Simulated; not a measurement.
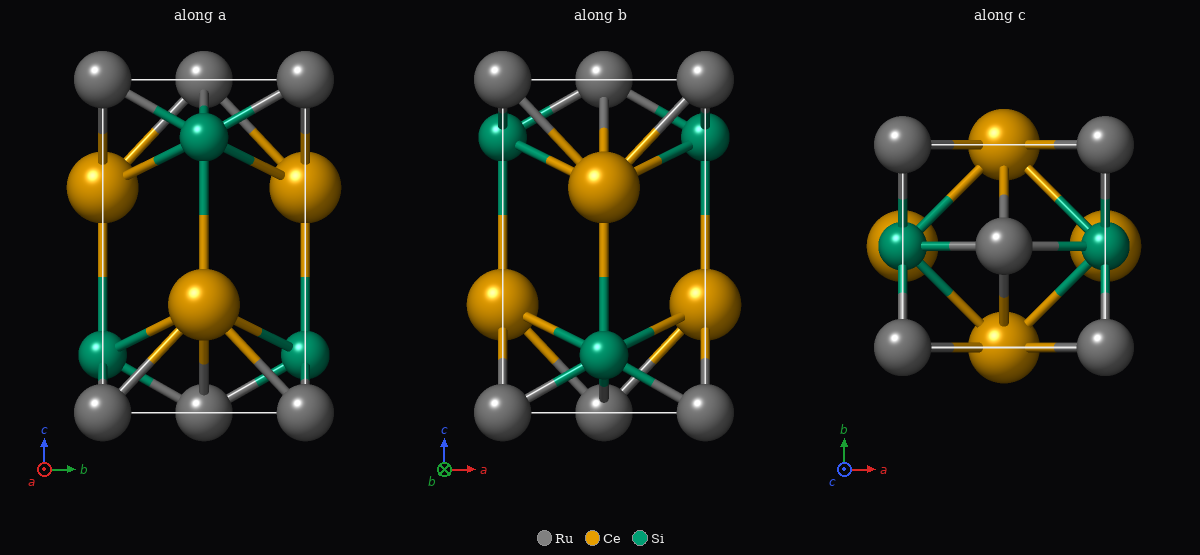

Structure drawing (ball-and-stick), viewed along the a axis, along the b axis and along the c axis. Thin lines show the conventional unit cell, with boundary atoms drawn in all their periodic places.

The composition is CeSiRu.

Q: Identify the structure type.

A: PbFCl type.

Q: What is the topology of the bonding, in broad terms?

A: The bonds build a three-dimensional framework.

Shown is a structure as deposited in the Crystallography Open Database, scaled to 102.6 % of the listed volume, as it stood before any relaxation. An electronic-structure calculation with the program was run on it.

The run behind this (6 atoms in its input) took 3.8 min (wall time) on one thread (processor not recorded). The program was a development build.
